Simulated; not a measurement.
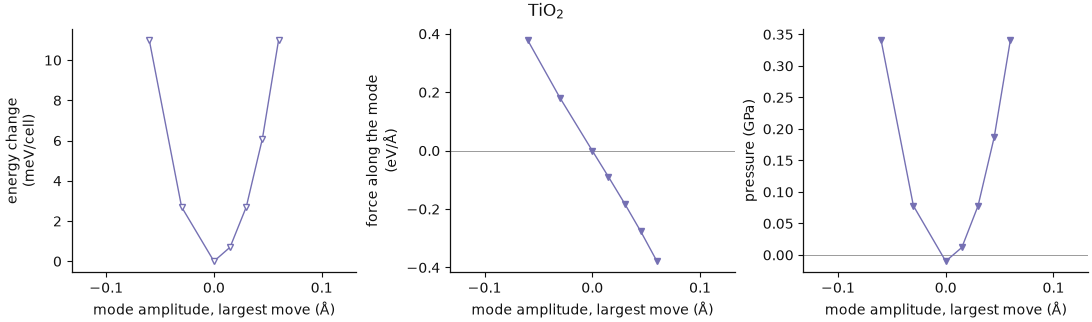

Plotted: energy change, force along the mode and pressure against mode amplitude for TiO₂, space group P4_2/mnm (No. 136).

Structure:
```
CELL_PARAMETERS angstrom
4.64038 0.00000 0.00000
0.00000 4.64038 0.00000
0.00000 0.00000 3.00638
ATOMIC_POSITIONS crystal
Ti 0.00000 0.00000 0.00000
Ti 0.50000 0.50000 0.50000
O 0.30565 0.30565 0.00000
O 0.19435 0.80565 0.50000
O 0.69435 0.69435 0.00000
O 0.80565 0.19435 0.50000
```

Displacement pattern for amplitude 1 (x, y, z for each atom, in the order of the cell):
| atom | x | y | z |
| --- | --- | --- | --- |
| Ti1 | 0.00 | 0.00 | −1.00 |
| Ti2 | 0.00 | 0.00 | 1.00 |
| O3 | 0.00 | 0.00 | 0.12 |
| O4 | 0.00 | 0.00 | −0.12 |
| O5 | 0.00 | 0.00 | 0.12 |
| O6 | 0.00 | 0.00 | −0.12 |

How it was computed, with an electronic-structure code: a normal mode of the cell frozen into a crystal at growing amplitude, by plane-wave density functional theory with PAW datasets, free energies less that of the undisturbed cell, pressure positive in compression; scalar-relativistic. Level: PBE+U, no spin polarisation.

wave cutoff 420 eV; k mesh 6×6×10; occupations Gaussian; smearing width 0.05 eV; k shift (0, 0, 0) (mesh steps); start relaxed.

The points at mode amplitude −0.09, −0.03, 0.06 and 0.12 follow from computed ones by symmetry.

The points at mode amplitude −0.120 Å, −0.090 Å, 0.075 Å, 0.090 Å, 0.105 Å and 0.120 Å are left out of the plot. What values does the calculation give there?

```
mode amplitude, largest move (Å)  energy change (meV/cell)  force along the mode (eV/Å)  pressure (GPa)
                          -0.120                      48.1                         0.89           1.405
                          -0.090                      25.7                         0.61           0.782
                           0.075                      17.5                        -0.49           0.539
                           0.090                      25.7                        -0.61           0.782
                           0.105                      35.9                        -0.74           1.070
                           0.120                      48.1                        -0.89           1.405
```

Run times: 9 of the runs behind this (PBE+U single point; inputs of 6 atoms) needed 12 to 28 s of wall time each (median 19 s), on 2 threads of Intel Xeon at 2.5 GHz (Skylake/Cascade Lake). Launch command: `dft run input.yaml --threads 2 --pin off --max-ram 5120MiB --backend cpu --events-out ev --progress --plain --runs-dir out`. The hosts were shared, so the times are rough. The program was a development build.
